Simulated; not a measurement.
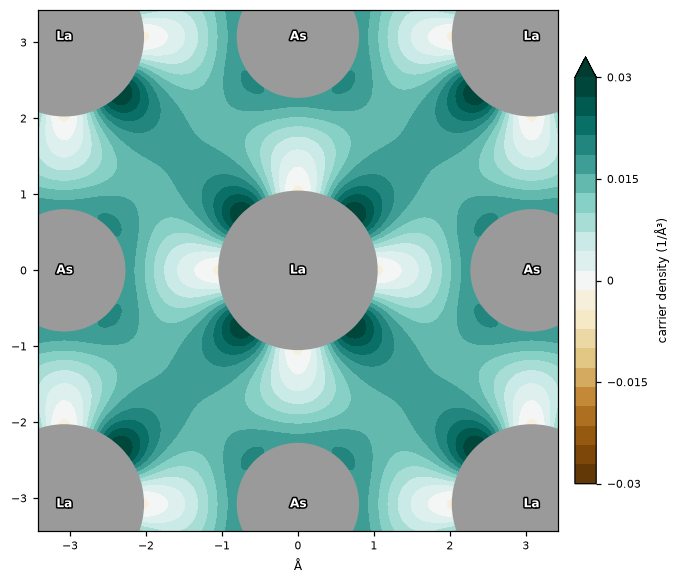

*LaAs. Where the extra electron sits when 0.25 electron is added to the 2-atom cell of the calculation (uniform compensating background, atoms fixed); the change of density for each carrier, counted positive where the carrier is: a map on the (010) plane of the conventional cell, with grey discs over the atomic cores. Cores are masked to 1.0 Å (La) and 0.8 Å (As).*

Space group Fm-3m.

Method: DFT PBE, scalar-relativistic, plane waves, PAW.

Core electrons are frozen (PAW), so the fields are smoothed inside the atomic spheres.

```
La As
1.0
     6.15100    0.00000    0.00000
     0.00000    6.15100    0.00000
     0.00000    0.00000    6.15100
La As
4 4
Direct
  0.50000 0.00000 0.00000
  0.00000 0.50000 0.00000
  0.00000 0.00000 0.50000
  0.50000 0.50000 0.50000
  0.00000 0.00000 0.00000
  0.50000 0.50000 0.00000
  0.50000 0.00000 0.50000
  0.00000 0.50000 0.50000
```

> Describe the change of density.

The added electron is spread through the whole cell, and no element is preferred much beyond its share of the volume, though the map shows lobes and thin regions outside the cores. Over the whole cell, outside the cores, it is densest at the edge of the masked core of La. The counter-flow of charge adds up to under 0.1 e for each carrier. These are shares of the net change, screening included; the states that take the carrier can be more concentrated. This is very heavy doping, far beyond the dilute limit.

Run times: of two timed runs behind this (inputs of 2 atoms), the shorter took 17 s of wall time and the longer 18 s, on one thread of Arm Neoverse N1. Launch command: `dft run input.yaml --threads 1 --pin off --max-ram 2560MiB --backend cpu --events-out ev --progress --plain --runs-dir out`. The hosts were shared with other jobs. The program was a development build.
